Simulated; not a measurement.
**AlNi: density, localisation and related maps**

The calculation's input:

```
crystal:
  lattice:
    - [2.881, 0.0, 0.0]
    - [0.0, 2.881, 0.0]
    - [0.0, 0.0, 2.881]
  atoms:
    - { symbol: Ni, position: [0.5, 0.5, 0.5], spin: 1.0 }
    - { symbol: Al, position: [0.0, 0.0, 0.0] }
hamiltonian:
  xc:
    exchange: hjs_pbesol
    correlation: pbesol
    exx: { coeff: 0.25, omega: 0.207 }
  pseudopotentials: { kind: paw }
magnetization:
  spin_polarized: true
kpoints:
  mp_grid: { grid: [5, 5, 5] }
scf:
  occupations: { method: fermi_dirac, width: 0.05 }
output:
  forces: true
  stress: true
  eigenvalues: true
  write_density: true
  write_potential: true
  elf: true
  volumetric_format: npy
relax:
  f_tol: 0.01
  max_steps: 40
  cell: { stress_tol: 0.05 }
```

Command:

```sh
dft run input.yaml --threads 2 --pin off --max-ram 5632MiB --backend cpu --events-out ev --progress --plain --runs-dir out
```

Below, planes, directions and counts refer to the conventional cell (a = 2.85 Å, b = 2.85 Å, c = 2.85 Å, α = 90.00°, β = 90.00°, γ = 90.00°).

The fields are those of the relaxed geometry.

Space group Pm-3m; spin-polarised.

Method: Kohn-Sham DFT of a periodic cell, HSEsol, built-in PAW.

Core electrons are frozen (PAW), and the valence fields are smoothed inside the atomic spheres.

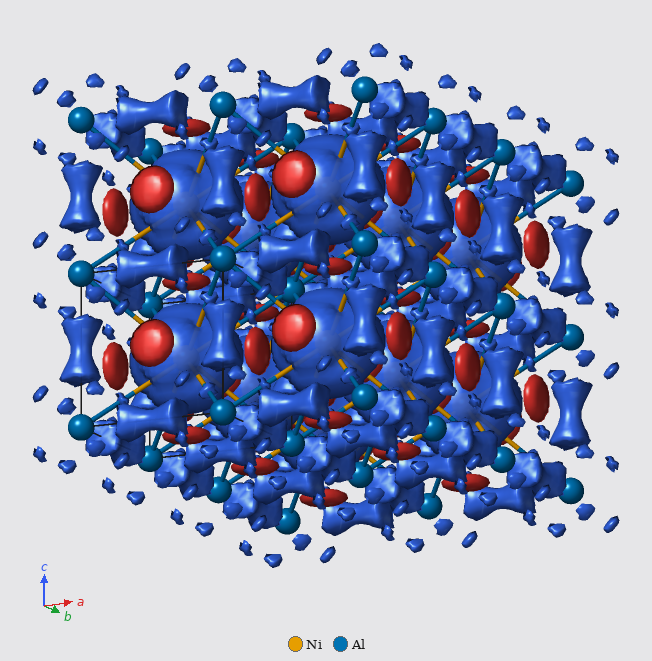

Figure 1. Isosurfaces of the magnetisation density (up minus down) at +0.005 (blue) and −0.005 e/Å³ (red), seen at an oblique angle. Sticks mark near contacts.

Q: Describe the spin distribution.

A: The largest spin moments sit on Ni: +0.4 μB in one cell of 2 atoms: parallel main moments, as they must be, since the calculation's own cell holds one magnetic site. The cell of the calculation (2 atoms) carries 0.4 μB of net spin moment.

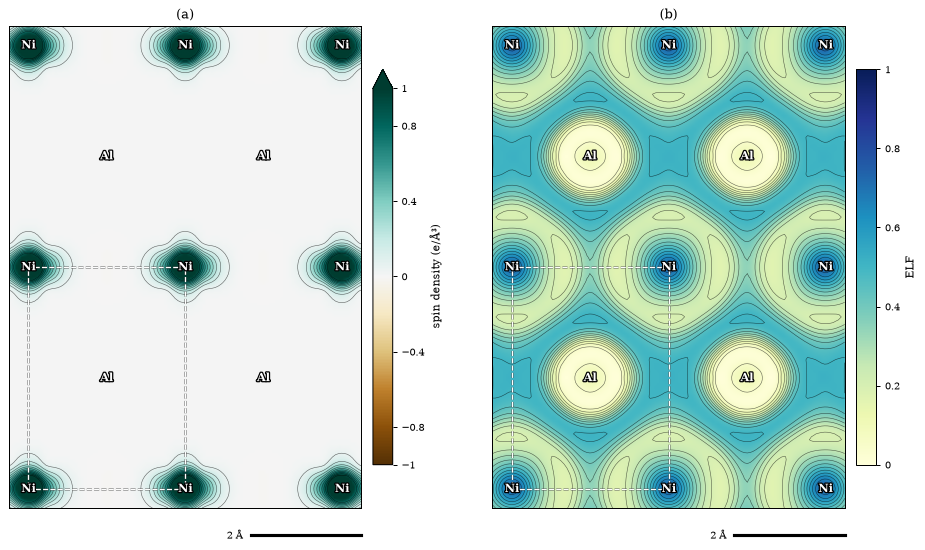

Figure 2. (a) magnetisation density (up minus down); (b) electron localisation function on the (11̄0) plane of the conventional cell.

Q: Interpret the plot.

A:
- The section cuts through Ni and Al sites.
- Al–Ni (2.46 Å): the ELF is about 0.40 at the midpoint.
- The features right at Ni lie inside the PAW spheres, where the map follows smoothed inner orbitals and isn't to be read closely.

Q: Does the calculation give a band gap?

A: It is metallic or semimetallic at this level of theory: no gap opens.

Cost: the HSEsol cell relaxation behind this (2 atoms in its input) took 2.2 min (wall time) on 2 threads of Intel Xeon at 2.7 GHz, with a peak memory of 0.73 GiB. The host was shared, so the time is rough. The program was a development build.
